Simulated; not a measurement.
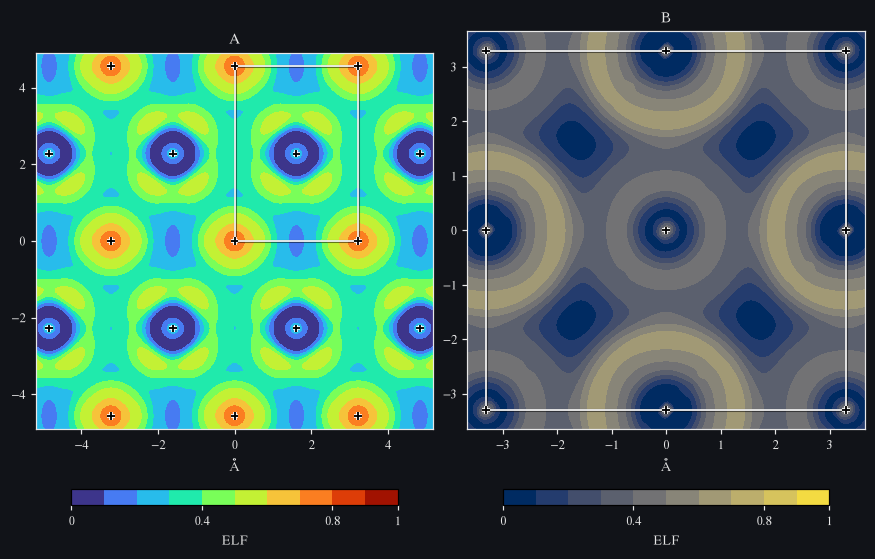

The electron localisation function of 2 systems, each on a plane through atoms (crosses mark nuclei in the plane).

All numbers below come from an electronic-structure code, Kohn-Sham DFT of a periodic cell, PBE0, built-in PAW.

System 1: AlAu, the (011) plane of the conventional cell. Space group Pm-3m; a cell that goes back to a database of computed crystals (as listed there, or changed since), not necessarily the ambient phase.

```yaml
crystal:
  lattice:
    - [3.22394, 0.00000, 0.00000]
    - [0.00000, 3.22394, 0.00000]
    - [0.00000, 0.00000, 3.22394]
  atoms:
    - { symbol: Au, position: [0.50000, 0.50000, 0.50000] }
    - { symbol: Al, position: [0.00000, 0.00000, 0.00000] }
```

System 2: BiTe, the (001) plane of the conventional cell. Space group Fm-3m; computed pressure about −4 GPa in this cell.

Q: Match each panel to its system.

A: Panel A is system 1, AlAu: the plane holds Au and Al. Al–Au (2.79 Å): the ELF is about 0.40 at the midpoint. Panel B is system 2, BiTe: the plane holds Bi and Te. Bi–Te (3.30 Å): the ELF peaks at about 0.65 in the valence shell of Te, 1.3 Å from its nucleus, and drops to about 0.40 between the two atoms.

Timing: of two timed runs behind this (inputs of 2 atoms), the shorter took 19 s of wall time and the longer 31 s, on 2 threads of AMD EPYC 7R43 (Zen 3) or Arm Neoverse N1. For example: PBE0 single point, 31 s. The hosts were shared, and the program was a development build.
